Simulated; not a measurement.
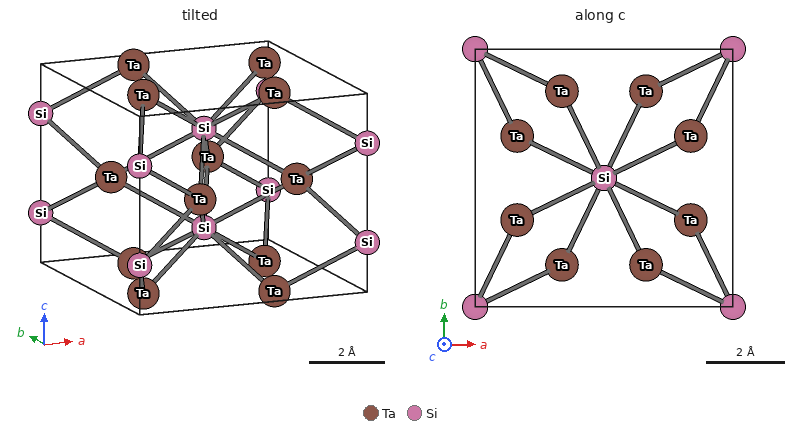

This ball-and-stick model is shown slightly off an axis and along the c axis. The parallelepiped is the conventional unit cell.

Ta$_{2}$Si, space group I4/mcm (No. 140), a = 6.63 Å, b = 6.63 Å, c = 5.44 Å, α = 90.00°, β = 90.00°, γ = 90.00°.

Electronic-structure method: DFT PBEsol, scalar-relativistic, plane waves, PAW. Parameters: a cutoff energy of 420 eV, k-points about 0.12 Å⁻¹ apart, Gaussian smearing of 0.15 eV, no spin polarisation.

**What does the calculation say: metal or gapped?**

No gap: in this calculation bands cross the Fermi level.

**What is the pressure at this volume?**

The computed pressure is -32.5 GPa (stretched: it would shrink).

Starting structure: a structure listed in the Materials Project. The cell was then strained or its atoms displaced on purpose. It was run through an electronic-structure code as a DFT input.

At this level of theory the run's own cell isn't at rest (stretched, at -33 GPa), so its distances can differ from those at equilibrium, the more so the softer the solid.

The PBEsol single point behind this (6 atoms in its input) took 4.9 s (wall time) on 2 threads of AMD EPYC 9R45 (Zen 5), with a peak memory of 0.8 GiB. The command was `dft run input.yaml --threads 2 --pin off --max-ram 5120MiB --backend cpu --events-out ev --progress --plain --runs-dir out`. The host was shared, and the program was a development build.
